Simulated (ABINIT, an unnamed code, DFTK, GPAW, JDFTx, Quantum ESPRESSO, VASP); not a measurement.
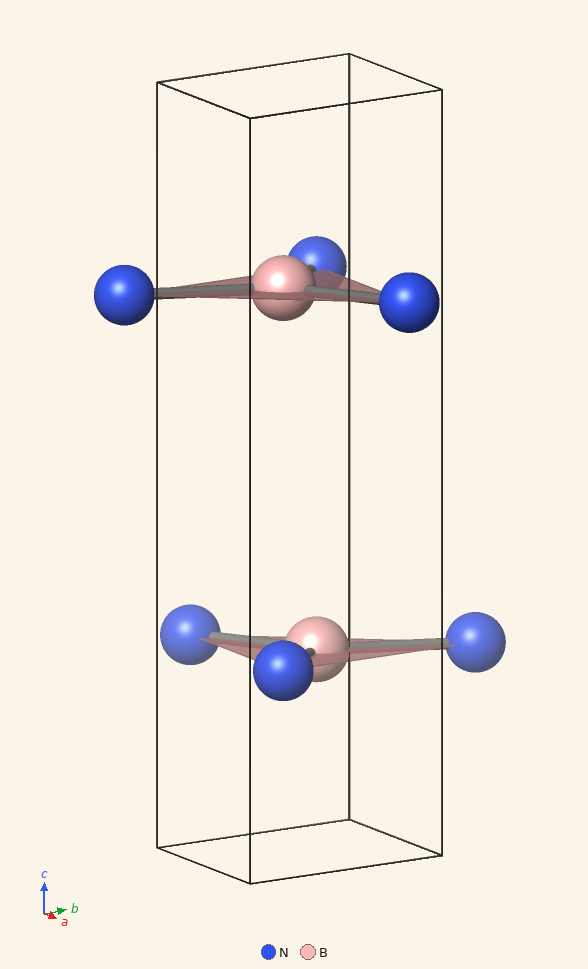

BN, space group P6₃/mmc (No. 194), a = 2.498 Å, b = 2.498 Å, c = 6.636 Å, α = 90.00°, β = 90.00°, γ = 120.00° (8.97 Å³/atom). The image is a polyhedral drawing of a crystal, viewed slightly off an axis. The frame is the conventional unit cell; atoms at its boundary are shown with their periodic copies. Some atoms of the next cells are drawn as well. The cell is a measured structure from the Crystallography Open Database.

The cell was scaled uniformly, at fixed shape and fractional positions, in eight programs or potential sets. Alike in all runs: functional PBE; k mesh 12 × 12 × 4 on the run's cell of 4 atoms; occupations fermi-dirac, width 0.05 eV; no spin polarisation; no spin-orbit coupling.

Energies from unnamed-code LAPW (all-electron):

| volume (Å³/atom) | E − E(lowest point) (meV/atom) |
| --- | --- |
| 8.429 | 47.89 |
| 8.608 | 26.26 |
| 8.787 | 11.45 |
| 8.967 | 2.88 |
| 9.146 | 0.00 |
| 9.325 | 2.32 |
| 9.505 | 9.41 |

Fit a third-order Birch-Murnaghan equation of state to these points.

V0 = 9.15 Å³/atom, B0 = 236 GPa and B0′ = 3.6. V0 lies 2.1 % above the volume of the cell as given.

The same fit in all programs:

| program | V0 (Å³/atom) | B0 (GPa) | B0′ |
| --- | --- | --- | --- |
| unnamed-code LAPW (all-electron) | 9.15 | 236 | 3.6 |
| VASP (PBE potentials, release 64 N, B) | 9.16 | 236 | 3.6 |
| GPAW (PAW data 1.2.1) | 9.16 | 236 | 3.8 |
| DFTK (PseudoDojo 0.4.1 standard) | 9.14 | 236 | 3.6 |
| unnamed code (unnamed-code PAW soft_1) | 9.15 | 237 | 3.6 |
| JDFTx (PseudoDojo 0.5 standard) | 9.14 | 236 | 3.6 |
| Quantum ESPRESSO (SSSP 1.3 efficiency) | ? | ? | ? |
| ABINIT (JTH PAW PBE v2.0) | 9.16 | 237 | 3.4 |

Estimate the row of Quantum ESPRESSO (SSSP 1.3 efficiency).

V0 = 9.13 Å³/atom, B0 = 237 GPa and B0′ = 3.6. The other rows span 9.14 to 9.16 Å³/atom and 236 to 237 GPa.

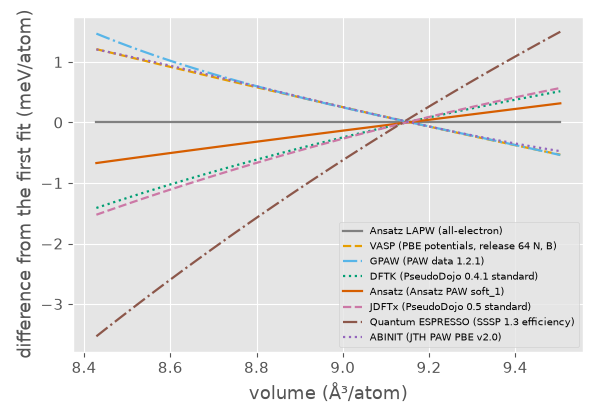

Each fitted curve, counted from its own minimum, less that of unnamed-code LAPW (all-electron). With one functional throughout, the spread comes from potentials, basis sets and numerical settings; B0′ is uncertain by a few tenths over so narrow a range.

Caveat: the cell was scaled at fixed shape and fractional positions, which overstates the stiffness of a crystal with free parameters, most of all of layers and chains; GGAs such as PBE, without a dispersion term, bind van der Waals layers too weakly, while LDA tends to overbind them.

Wall times with 4 atoms in the input, where recorded: PBE equation of state in the unnamed code (2 runs), 9 s to 1.9 min each on 1 to 2 threads. The hosts were shared with other jobs. The unnamed code was a development build. Quantum ESPRESSO was version 7.5.
